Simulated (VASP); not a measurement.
## CaGe$_{2}$: 7 runs along one coordinate

System: CaGe$_{2}$ (R-3m, 3 atoms in the cell).
Method: Kohn-Sham DFT of a periodic cell, PBE, VASP PAW PBE potentials, recommended, no spin polarisation (VASP 6.6.1).

The 7 runs differ only in the geometry, by an even scaling of the cell at fixed fractional positions. The structure derives from a Materials Project entry.

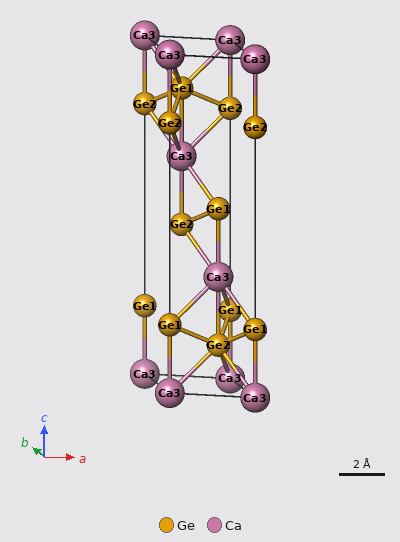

Figure 1. The structure of run 4 (ball-and-stick view of the cell 3 times as large as that of the calculation, set on its symmetry axes, seen slightly off an axis; atoms are numbered from 1 in the order of the input).

## INCAR of run 4
```
ALGO     = Normal         # electronic algorithm
EDIFF    = 1E-7           # SCF threshold, eV
ENCUT    = 520            # plane-wave cutoff, eV
GGA      = PE             # functional
ISIF     = 2              # what is computed and relaxed
ISMEAR   = -1             # smearing method
LASPH    = True           # aspherical terms in the spheres
LCHARG   = False          # write CHGCAR
LREAL    = False          # projectors in reciprocal space
LWAVE    = False          # write WAVECAR
NBANDS   = 26             # bands
NELM     = 80             # most SCF steps
PREC     = Accurate       # precision mode
SIGMA    = 0.05           # smearing width, eV
```

## KPOINTS of run 4
```
k-points
0
Gamma
  8 8 8
```

## POSCAR of run 4
```
CaGe2
1.0
    1.9876862757      1.1475912063      5.2476105900
   -1.9876862757      1.1475912063      5.2476105900
    0.0000000000     -2.2951824126      5.2476105900
Ge Ca
2 1
Direct
    0.2014760000      0.2014760000      0.2014760000
    0.7985240000      0.7985240000      0.7985240000
    0.0000000000      0.0000000000      0.0000000000
```

Command:
```bash
cat potpaw_PBE.64/Ge_d/POTCAR potpaw_PBE.64/Ca_sv/POTCAR > POTCAR
mpirun -np 1 vasp_std > vasp.out
```

Lattice vectors (Å) and fractional positions of run 4:
```
   1.987686    1.147591    5.247611
  -1.987686    1.147591    5.247611
   0.000000   -2.295182    5.247611
Ge  0.201476  0.201476  0.201476
Ge  0.798524  0.798524  0.798524
Ca  0.000000  0.000000  0.000000
```

Run 3 has the same physical settings and fractional positions; its lattice vectors (Å) are:
```
   1.974346    1.139889    5.212391
  -1.974346    1.139889    5.212391
   0.000000   -2.279778    5.212391
```

## Results, with one run withheld

```csv
run,volume per atom (Å³),"free energy per atom, from the lowest run given (meV)",pressure (GPa)
1,22.504,32.45,5.46
2,22.983,18.29,3.94
3,23.461,?,?
4,23.940,2.50,1.34
5,24.419,0.00,0.27
6,24.898,0.56,−0.71
7,25.377,3.83,−1.57
```

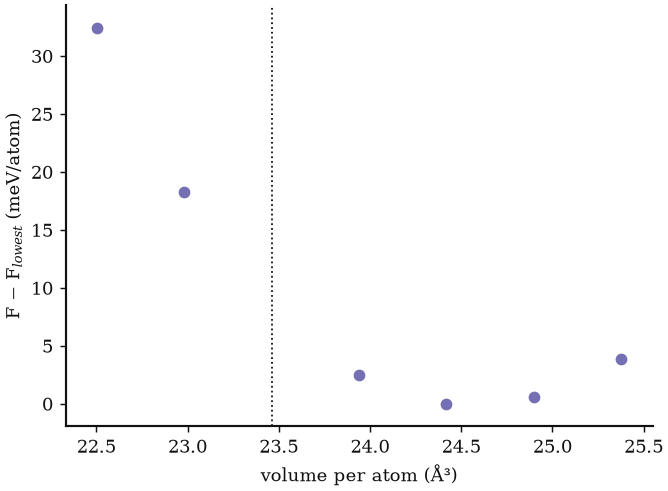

Figure 2. Free energy per atom of the runs given; the dotted line marks run 3.

Fit the runs given and predict run 3.

A cubic polynomial in V^(−2/3) (the Birch–Murnaghan form), fitted to the 6 runs given, misses them by at most 0.01 meV per atom. With x = V^(−2/3) − 0.12024 Å⁻², it reads F = 2.1418 + 2407.9 x + 6.3923e+05 x² + 2.5067e+06 x³ (meV per atom). At run 3 it gives 8.47 meV per atom, and the run itself gives 8.45. The slope of the fit gives a pressure −dF/dV of 2.62 GPa there, and the run prints 2.60 GPa. The fit has its minimum at 24.566 Å³ per atom, where V d²F/dV² gives 50.7 GPa. Cell shape and fractional positions are held, so this is the stiffness under even scaling; the relaxed bulk modulus wasn't computed.

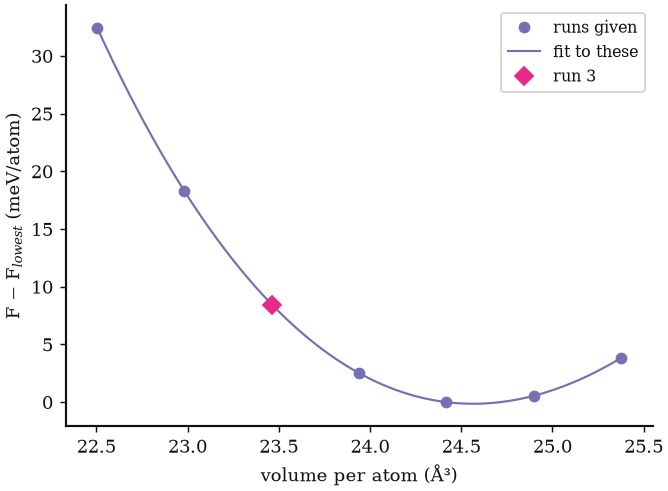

Figure 3. The fit and the withheld run.

## OSZICAR and lines of OUTCAR (run 3)
```
N       E                     dE             d eps       ncg     rms          rms(c)
DAV:   1     0.314841502478E+03    0.31484E+03   -0.19623E+04  3856   0.339E+03
DAV:   2     0.307735738608E+02   -0.28407E+03   -0.27808E+03  3396   0.654E+02
DAV:   3    -0.104177608408E+02   -0.41191E+02   -0.40738E+02  4020   0.169E+02
DAV:   4    -0.124738268576E+02   -0.20561E+01   -0.20499E+01  5070   0.399E+01
DAV:   5    -0.125485271085E+02   -0.74700E-01   -0.74635E-01  5294   0.643E+00    0.446E+00
DAV:   6    -0.124457594801E+02    0.10277E+00   -0.68279E-02  4298   0.244E+00    0.265E+00
DAV:   7    -0.123992793065E+02    0.46480E-01   -0.11506E-01  3964   0.304E+00    0.211E-01
DAV:   8    -0.124010265477E+02   -0.17472E-02   -0.13484E-02  4812   0.120E+00    0.892E-02
DAV:   9    -0.124011212011E+02   -0.94653E-04   -0.50502E-04  5006   0.208E-01    0.483E-02
DAV:  10    -0.124012149408E+02   -0.93740E-04   -0.15532E-04  4640   0.991E-02    0.127E-02
DAV:  11    -0.124012128563E+02    0.20845E-05   -0.29253E-05  4718   0.663E-02    0.572E-03
DAV:  12    -0.124012139641E+02   -0.11078E-05   -0.19403E-06  4244   0.129E-02    0.149E-03
DAV:  13    -0.124012139776E+02   -0.13438E-07   -0.21182E-07  3904   0.347E-03
   1 F= -.12401214E+02 E0= -.12399058E+02  d E =-.431237E-02
[... from OUTCAR:]
  free energy    TOTEN  =       -12.40121398 eV
  energy without entropy =      -12.39690160  energy(sigma->0) =      -12.39905779
 E-fermi :   4.9026     XC(G=0):  -9.8327     alpha+bet :-10.9508
  free  energy   TOTEN  =       -12.4012139776 eV
  energy  without entropy=      -12.3969016045  energy(sigma->0) =      -12.39905779
```

Wall time of the runs with 3 atoms in the input: PBE equation of state (6 runs), 2.4 to 3.8 min each; PBE single point, 4.1 min. They ran on one MPI rank of Intel Xeon Platinum 8488C (Sapphire Rapids). Each time covers all that its run computed. The hosts were shared with other jobs, which can slow a run.
